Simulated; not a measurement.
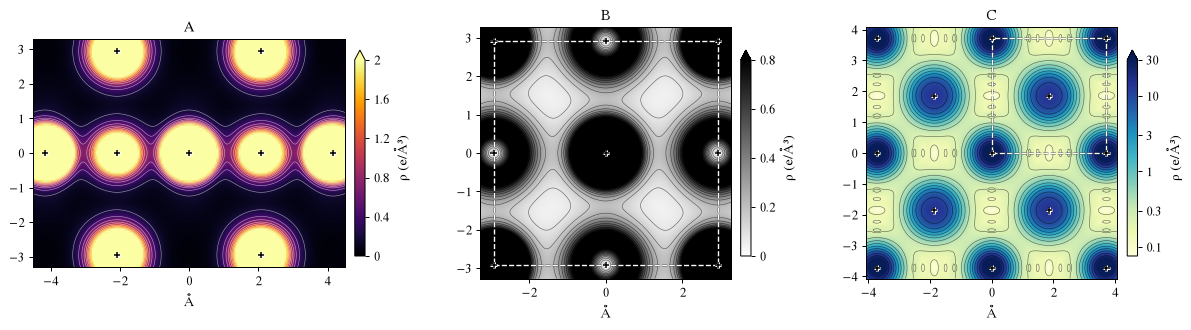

The valence electron density of 3 systems, each on a plane through atoms (crosses mark nuclei in the plane).

Computed with an electronic-structure code, DFT PBE, scalar-relativistic, plane waves, PAW.

System 1: AgBr, the (010) plane of the conventional cell. Space group Fm-3m.

System 2: HfPbO₃, the (110) plane of the conventional cell. Space group Pm-3m; a structure from a database of computed crystals, not necessarily the ambient phase.

System 3: Cu₃Pd, the (100) plane of the conventional cell. Space group Pm-3m; computed without spin polarisation.

### Match each panel to its system.

Panel A is system 2, HfPbO₃: the plane holds Hf, Pb and O. Hf–O (2.08 Å): ρ is about 0.76 e/Å³ halfway. Panel B is system 1, AgBr: the plane holds Ag and Br. Ag–Br (2.92 Å): the density is about 0.21 e/Å³ at the midpoint. Panel C is system 3, Cu₃Pd: the plane holds Cu and Pd. Cu–Pd (2.63 Å): the density is about 0.3 e/Å³ at the midpoint.

Time and hardware: 3 timed runs behind this (inputs of 2 to 5 atoms) took 4.2 to 38 s of wall time each, on 1 to 2 threads of various Arm Neoverse and Intel Xeon processors. The hosts were shared, so the times are rough. The program was a development build.
